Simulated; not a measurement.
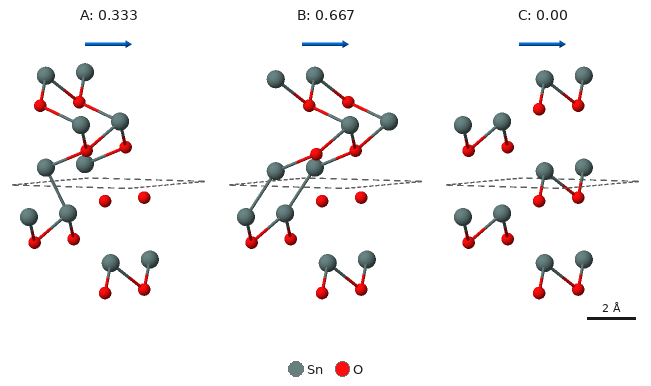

Energy scan for crystalline SnO (Pmn2_1), in which the crystal above a cut along the (0 0 1) plane of the conventional cell (between a plane of O below and one of Sn above, 1.18 Å apart) is slid rigidly by fractions of an in-plane lattice vector 6.60 Å long (a generalised stacking fault). One cut stands in each cell, which starts 11.7 Å high; nothing is relaxed, and the dashed outline marks the cut, the arrow on top the direction of slip. A ball-and-stick model of the layers on both sides of the cut, seen from the side, nearly along the cut plane.

These are results of an electronic-structure code, DFT PBEsol, scalar-relativistic, plane waves, PAW, not measurements. (plane-wave cutoff 420 eV; k-point mesh 8 × 5 × 3; occupations gaussian; smearing width 0.05 eV; no spin polarisation). Energies (free energies at the smearing named) are counted from the relaxed crystal.

Q: Order these geometries by energy, lowest first.

A: Lowest first: C (the slip 0.00, 0 mJ/m²), B (the slip 0.667, 4820 mJ/m²), A (the slip 0.333, 5650 mJ/m²). Over the whole scan: the curve starts and ends at zero, since a full lattice vector restores the crystal. Its highest computed point is 8715 mJ/m² at slip 0.50. The points are too sparse to place its extrema closely. Relaxation across the fault would lower the values. The band gap on the mesh, 1.34 eV in the reference, closes at 0.50, 0.583, 0.667.

Limits of the set-up: without a dispersion correction the spacing of layers or molecules that only dispersion holds together is unreliable.

Run times: 10 of the runs behind this (PBEsol single point; inputs of 12 atoms) took 46 to 92 s of wall time each (median 79 s), on 2 threads of Intel Xeon at 2.5 GHz (Skylake/Cascade Lake). Launch command: `dft run input.yaml --threads 2 --pin off --max-ram 5120MiB --backend cpu --events-out ev --progress --plain --runs-dir out`. The hosts were shared, so the times are rough. The program was a development build.
